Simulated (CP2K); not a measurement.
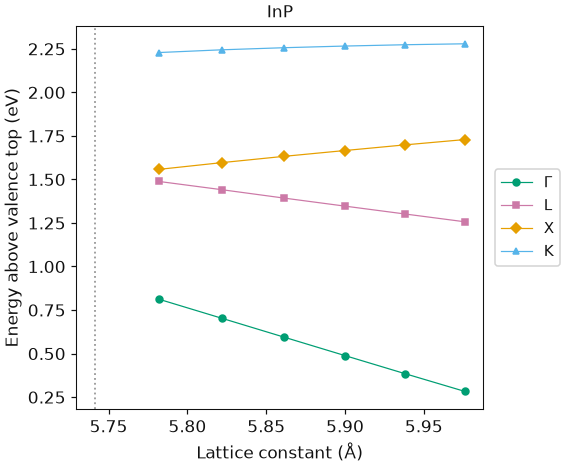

Lowest conduction level at each named k point, counted from the valence-band top at Γ. One run is left out (dotted line).

System: zincblende InP, space group F-43m, 2 atoms in the primitive cell. The cell is scaled uniformly. Level of theory: PBEsol, POTENTIAL_UZH In GTH-PBE-q13, P GTH-PBE-q5; TZVP-MOLOPT-PBE-GTH basis, no spin polarisation, no spin-orbit coupling, 8×8×8 k mesh, Fermi-Dirac smearing of 0.01 eV; code CP2K 2026.2.

| cell | Γ (eV) | L (eV) | X (eV) | K (eV) |
| --- | --- | --- | --- | --- |
| a = 5.782 Å | 0.81 | 1.49 | 1.56 | 2.23 |
| a = 5.822 Å | 0.70 | 1.44 | 1.60 | 2.24 |
| a = 5.861 Å | 0.60 | 1.39 | 1.63 | 2.26 |
| a = 5.900 Å | 0.49 | 1.35 | 1.67 | 2.27 |
| a = 5.938 Å | 0.38 | 1.30 | 1.70 | 2.27 |
| a = 5.976 Å | 0.28 | 1.26 | 1.73 | 2.28 |

Q: Fill in the row for a = 5.741 Å.

A: Fits through the other points against the logarithm of the volume give 0.93 eV at Γ, 1.54 eV at L, 1.52 eV at X and 2.22 eV at K (straight lines). The run itself gives 0.92, 1.54, 1.52 and 2.21 eV, within 0.01 eV of the estimates.

Q: Which of these conduction levels is lowest, and does that change?

A: The lowest is the one at Γ, over the whole range, so among these points the gap stays direct.

The potentials were made for another functional. The basis of atomic orbitals isn't converged, which shifts gaps and empty levels. Spin-orbit coupling is left out, which matters for In. LDA, GGA and most meta-GGA functionals understate gaps.

Time and hardware: 7 timed runs behind this (PBEsol single point; inputs of 2 atoms) needed 28 to 37 s of wall time each (median 29 s), on 2 threads of Arm Neoverse V1. Launch command: `OMP_NUM_THREADS=2 cp2k.psmp -i inp_eos.inp -o inp_eos.out`. The hosts were shared with other jobs, which can slow a run.
